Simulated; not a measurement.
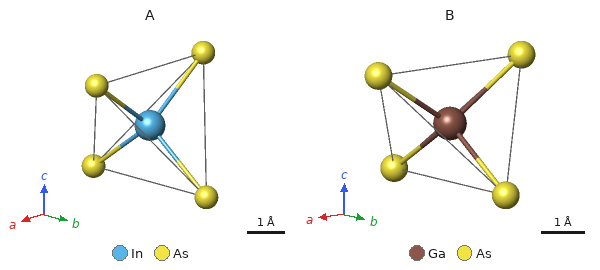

Coordination polyhedra in InGaAs2 (P-4m2). The shape measure S (0 to 100) is the computed least-squares distance from an ideal polyhedron; S = 0 means ideal. Geometry: the structure of a calculation's input, shown in its standard cell.

> Which coordination does each panel show?

A. InAs4: a slightly distorted tetrahedron (coordination number 4, S = 0.11; next best see-saw, S = 9.2); mean bond 2.65 Å.
B. GaAs4: a slightly distorted tetrahedron (coordination number 4, S = 0.13; next best see-saw, S = 8.4); mean bond 2.52 Å.

Run time: a run of the LDA single point behind this took 14 s of wall time on 2 threads of Intel Xeon 6975P-C (Granite Rapids). Shared host; development build.
